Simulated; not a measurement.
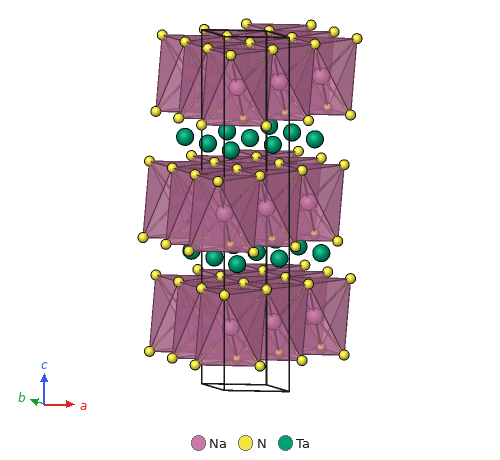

Polyhedra are drawn about Na (bonds: N–Na below 2.8 Å); other atoms are plain spheres.

The compound is NaTaN₂ (space group R-3m, No. 166), taken as the input geometry of an electronic-structure calculation (not necessarily at equilibrium).

**What figure surrounds each Na atom, and what does it share with the other drawn polyhedra?**

Na: NaN6 octahedron, sharing edges with six neighbours.

**What is the connectivity of the polyhedra: isolated, groups, chains, layers or framework?**

They form layers of edge-sharing octahedra parallel to (001). Their corner atoms also have Ta as close neighbours (those links are not drawn).

**How far apart are the centres of linked polyhedra?**

Centre to centre across a shared edge: 3.12 Å.

The PBE single point behind this (16 atoms in its input) took 2 s of wall time on 4 threads (processor not recorded). The program was a development build.
